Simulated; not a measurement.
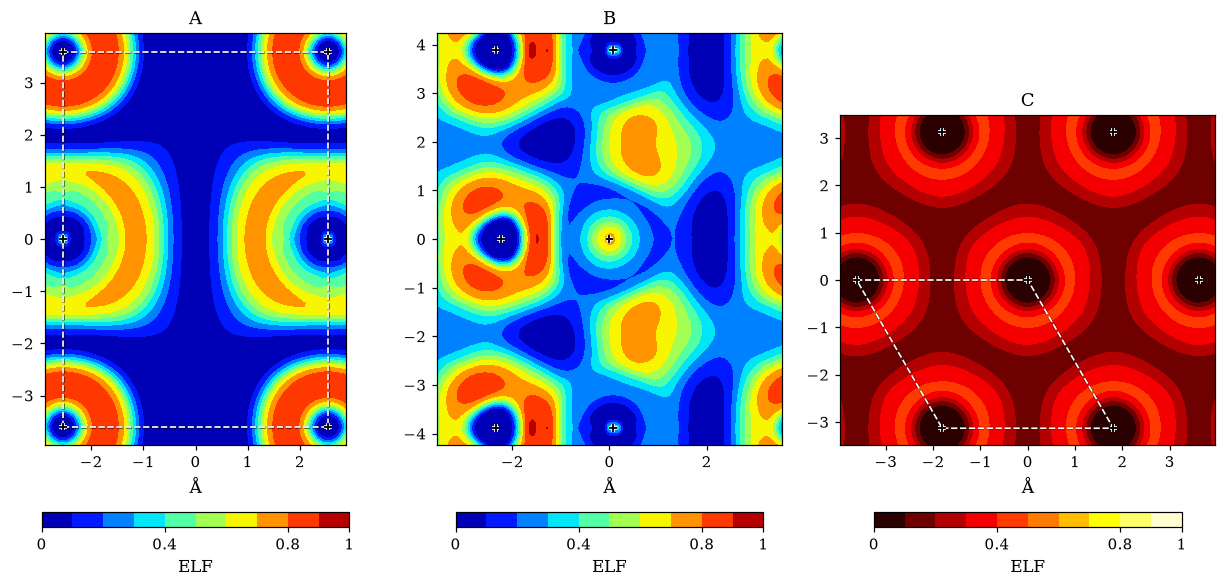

The ELF of 3 systems, each on a plane through atoms (crosses mark nuclei in the plane).

These are results of DFT PBE, scalar-relativistic, plane waves, PAW, not measurements.

System 1: Ga$_{7}$NiP$_{8}$ (cell charge −1, with a compensating background) (cell with a defect), the (011̄) plane of the calculation cell. The program warned that a starting moment wasn't kept; spin-polarised, but the moments vanished.

```
CELL_PARAMETERS angstrom
0.00000 0.00000 -6.39383
3.88110 -6.72226 0.00000
-7.76219 0.00000 0.00000
ATOMIC_POSITIONS crystal
Ni 0.49365 0.33333 0.16667
Ga 0.50508 0.83571 0.17143
Ga 0.50508 0.32857 0.66429
Ga 0.50508 0.83571 0.66429
Ga 0.99396 0.17016 0.32984
Ga 0.99396 0.65968 0.32984
Ga 0.99396 0.17016 0.84032
Ga 0.00432 0.66667 0.83333
P 0.14554 0.33333 0.16667
P 0.12729 0.83442 0.16883
P 0.12729 0.33117 0.66558
P 0.12729 0.83442 0.66558
P 0.61960 0.17844 0.32156
P 0.61960 0.64312 0.32156
P 0.61960 0.17844 0.85688
P 0.62670 0.66667 0.83333
```

System 2: RbGe, the (100) plane of the cell of the magnetic structure. Space group Fm-3m; a cell that goes back to a database of computed crystals (as listed there, or changed since), not necessarily the ambient phase; spin-polarised.

System 3: Tl, the (001) plane of the conventional cell. Space group R-3m; computed without spin polarisation.

```
Tl
1.0
     3.61633    0.00000    0.00000
    -1.80816    3.13183    0.00000
     0.00000    0.00000   25.02133
Tl
9
Direct
  0.00000 0.00000 0.00000
  0.66667 0.33333 0.33333
  0.33333 0.66667 0.66667
  0.66667 0.33333 0.11238
  0.33333 0.66667 0.44571
  0.00000 0.00000 0.77904
  0.00000 0.00000 0.22096
  0.66667 0.33333 0.55429
  0.33333 0.66667 0.88762
```

Question: Which map belongs to which system?

Answer: Panel A is system 2, RbGe: the plane holds Rb and Ge. Rb–Ge (3.59 Å): the ELF peaks at about 0.70 in the valence shell of Ge, 1.3 Å from its nucleus, and drops to about 0.05 between the two atoms. Panel B is system 1, Ga$_{7}$NiP$_{8}$: the plane holds Ni, Ga and P. Ni–P (2.23 Å): the ELF peaks at about 0.90 in the valence shell of P, 0.8 Å from its nucleus, and is about 0.50 at the midpoint. Panel C is system 3, Tl: the plane holds Tl. Tl–Tl (3.62 Å): the ELF is about 0.15 at the midpoint (no shared electron pair shows on this line).

Wall-clock times: PBE relaxation (16 atoms), 26 s on 4 threads of Arm Neoverse V1; PBE cell relaxation (3 atoms), 70 s on one thread of Arm Neoverse V1; PBE single point (4 atoms), 86 s on one thread of Arm Neoverse N1. Launch command of the longest: `dft run input.yaml --threads 1 --pin off --max-ram 2560MiB --backend cpu --events-out ev --progress --plain --runs-dir out`. This isn't a like-for-like benchmark. The hosts were shared, so the times are rough. The program was a development build.
